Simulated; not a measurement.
TiO₂

```yaml
crystal:
  lattice:
    - [3.79097, 0.00000, 0.00000]
    - [0.00000, 3.79097, 0.00000]
    - [0.00000, 0.00000, 9.61401]
  atoms:
    - { symbol: Ti, position: [0.00000, 0.00000, 0.00000] }
    - { symbol: Ti, position: [0.50000, 0.50000, 0.50000] }
    - { symbol: Ti, position: [0.00000, 0.50000, 0.25000] }
    - { symbol: Ti, position: [0.50000, 0.00000, 0.75000] }
    - { symbol: O, position: [0.00000, 0.00000, 0.20752] }
    - { symbol: O, position: [0.50000, 0.50000, 0.70752] }
    - { symbol: O, position: [0.00000, 0.50000, 0.45752] }
    - { symbol: O, position: [0.50000, 0.00000, 0.95752] }
    - { symbol: O, position: [0.00000, 0.50000, 0.04248] }
    - { symbol: O, position: [0.50000, 0.00000, 0.54248] }
    - { symbol: O, position: [0.00000, 0.00000, 0.79248] }
    - { symbol: O, position: [0.50000, 0.50000, 0.29248] }
```

Space group I4₁/amd; computed pressure about 2 GPa in this cell; computed without spin polarisation.

Method: DFT PBE, scalar-relativistic, plane waves, PAW.

Predict the valence pseudo-density and electron localisation function between the atoms.

Answer. Ti–O (2.00 Å): ρ at the midpoint is about 0.65 e/Å³; the ELF peaks at about 0.85 in the valence shell of O, 0.6 Å from its nucleus, and is about 0.20 at the midpoint: no shared electron pair shows on this line.

Does the calculation make it a metal, or give it a gap?

Answer. It is gapped, with a Kohn–Sham gap of 2.1 eV on the k-point mesh (the band edges may lie off the mesh, which would make the gap smaller).

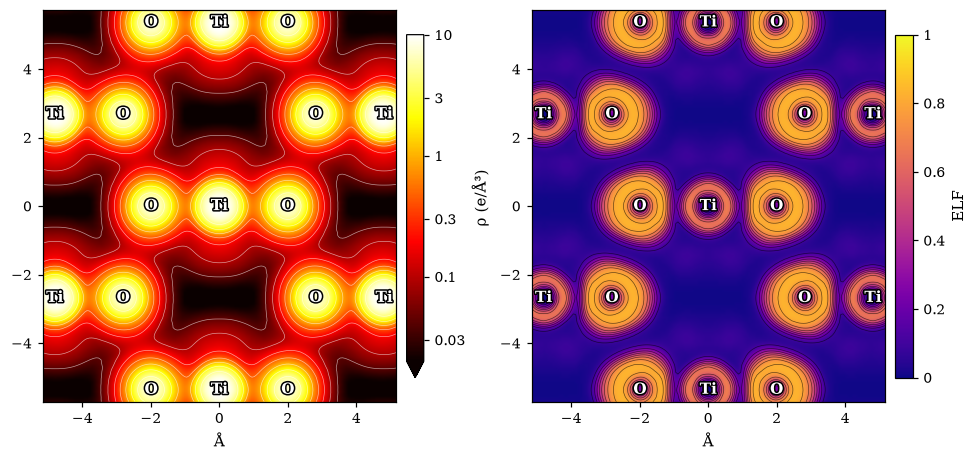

Computed valence pseudo-density and electron localisation function on the (110) plane of the conventional cell, in this order. 

Run time: a run of the PBE cell relaxation behind this (6 atoms in its input) took 25 s of wall time on 4 threads of Arm Neoverse V1, with a peak memory of 0.52 GiB. The command was `dft run input.yaml --threads 4 --pin off --max-ram 10240MiB --backend cpu --events-out ev --progress --plain --runs-dir out`. The host was shared, and the program was a development build.
